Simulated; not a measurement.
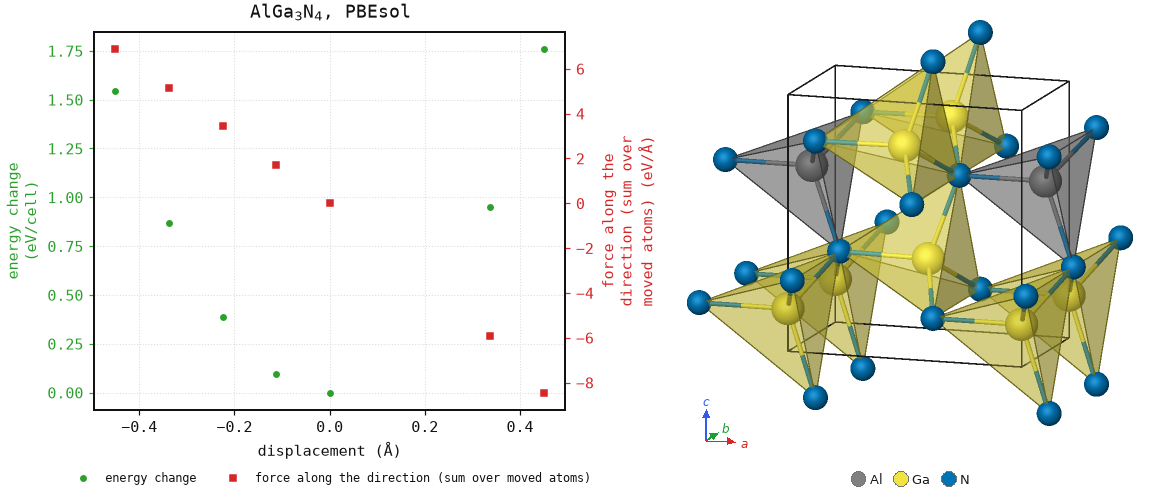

Plotted: energy change and force along the direction (sum over moved atoms) against displacement for AlGa₃N₄, space group Pm (No. 6). The cell is drawn beside the plot.

Starting cell:
```xyz
8
Lattice="5.1424 0.0000 0.0001 0.0000 3.1650 0.0000 -0.0036 0.0000 5.4785" Properties=species:S:1:pos:R:3 pbc="T T T"
Al    0.0007    1.5825    3.6561
Ga    2.5654    1.5825    1.8349
Ga    2.5632    0.0000    4.5557
Ga    5.1410    0.0000    0.9105
N     0.6142    1.5825    1.8632
N     0.6020    0.0000    4.5273
N     3.1899    0.0000    0.9107
N     3.2436    1.5825    3.6559
```

Method: one atom of a crystal moved along a line, all else fixed, by plane-wave density functional theory with PAW datasets, free energies less that of the undisturbed cell; scalar-relativistic. Level: PBEsol, no spin polarisation.

wave cutoff 420 eV; k mesh 6×8×6; occupations Gaussian; smearing width 0.05 eV; k shift (0, 0, 0) (mesh steps); start relaxed; moved atom 4; direction (0.7071, −0.7071, 0) (Cartesian unit vector).

The points at displacement 0.1125 Å, 0.2250 Å and 0.3938 Å are left out of the plot. What values does the calculation give there?

| displacement (Å) | energy change (eV/cell) | force along the direction (sum over moved atoms) (eV/Å) |
| --- | --- | --- |
| 0.1125 | 0.10 | −1.8 |
| 0.2250 | 0.41 | −3.7 |
| 0.3938 | 1.32 | −7.1 |

Timing: 10 of the runs behind this (PBEsol single point; inputs of 8 atoms) took 46 to 60 s of wall time each (median 49 s), on 2 threads of Intel Xeon at 2.5 GHz (Skylake/Cascade Lake). Launch command: `dft run input.yaml --threads 2 --pin off --max-ram 5120MiB --backend cpu --events-out ev --progress --plain --runs-dir out`. The hosts were shared, and the program was a development build.
